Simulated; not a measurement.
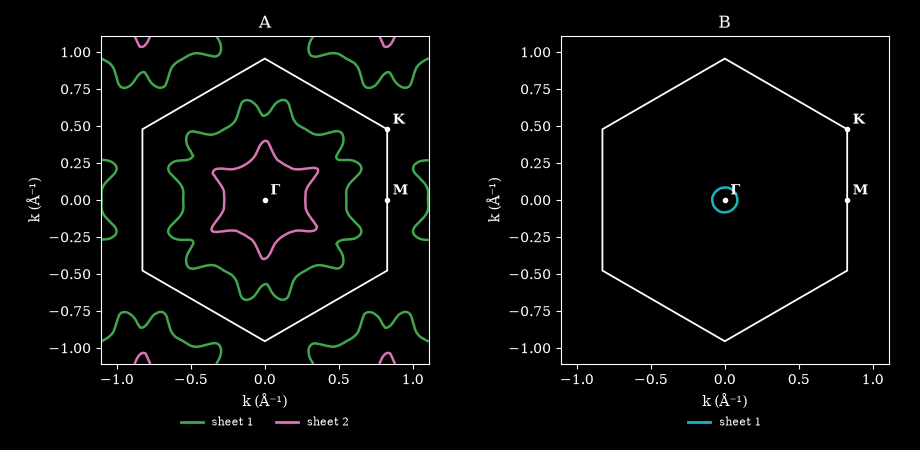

Constant-energy contours of a Bi2Te3 monolayer (space group of the slab cell P-3m1) near its two band edges (0.30 eV into the valence band, 0.20 eV into the conduction band), in unknown order.

Computed with an electronic-structure code, DFT PBE, spin-orbit coupling, plane waves, PAW; levels and slopes on a k mesh at the converged density. Non-magnetic. With an inversion centre and no moment every band is doubly degenerate; a pair is shown and named once. k mesh for the levels: 24×24×1. The geometry was not relaxed.

Masses come from a second pass at points close to the extrema; at the energies drawn a band may no longer be parabolic.

Question: Which panel shows the holes and which the electrons?

Answer: A shows the valence band (holes), B the conduction band (electrons).

Question: Describe the extrema and the gap.

Answer: Valence band (extrema up to 0.30 eV from the edge): six equivalent maxima on the Γ–M line, principal masses 0.46 and 0.80 mₑ; six equivalent maxima on the Γ–M line, 0.01 eV below the edge, principal masses 0.16 and 0.43 mₑ. Band pair 77/78 forms the valence edge; band pair 75/76 begins 0.15 eV lower (on the K–Γ line). The surfaces also take in Γ, where this band lies 0.12 eV below its edge, so they needn't be separate pockets.
Conduction band (extrema up to 0.20 eV from the edge): one minimum at Γ, mass 0.077 mₑ in all directions. Band pair 79/80 forms the conduction edge.
The gap is indirect, 0.23 eV at this level of theory, which underestimates gaps and can reorder valleys that lie close. Another valley lies within 0.05 eV of an edge.

Time and hardware: the run behind this (5 atoms in its input) needed 2.7 min (wall time) on 2 threads of AMD EPYC 9R45 (Zen 5), with a peak memory of 2.3 GiB. Command: `dft run input.yaml --threads 2 --pin off --max-ram 5120MiB --backend cpu --events-out ev --progress --plain --runs-dir out`. The host was shared with other jobs. The program was a development build.
